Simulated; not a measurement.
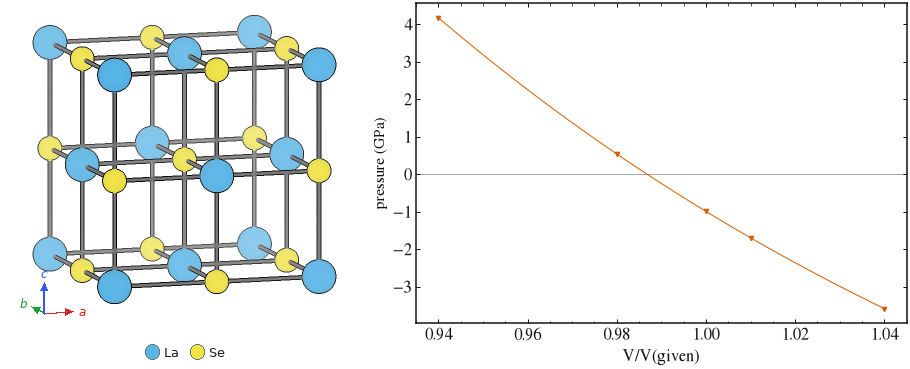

**Figure.** Pressure against V/V(given) for LaSe, space group Fm-3m (No. 225). The conventional cell is drawn beside the plot.

V(given) is 27.65 Å³/atom.

The pressure falls from 4.171 GPa at V/V(given) 0.94 to −3.587 GPa at 1.04, and changes sign near 0.99. The volume at zero pressure from a fit of the pressures is 27.3 Å³/atom. The bulk modulus from that fit is 77.4 GPa.

How it was computed, with an electronic-structure code: periodic Kohn-Sham DFT of a crystal at fixed atoms, scaled to the stated factor times the given cell; pressure positive in compression. Level: PBEsol.

method all-electron PAW; relativity scalar; k mesh 7×7×7; occupations Fermi–Dirac; smearing width 0.02 eV; nucleus Gaussian.

Cell as given: a = 4.277 Å, b = 4.277 Å, c = 4.277 Å, α = 60.00°, β = 60.00°, γ = 60.00°; 2 atoms.

Limits of the calculation: no spin-orbit coupling on heavy atoms.

Time and hardware: 5 timed runs behind this (inputs of 2 atoms) took 6.3 to 18 s of wall time each (median 6.6 s), on one thread of Arm Neoverse V1. The hosts were shared, and the program was a development build.
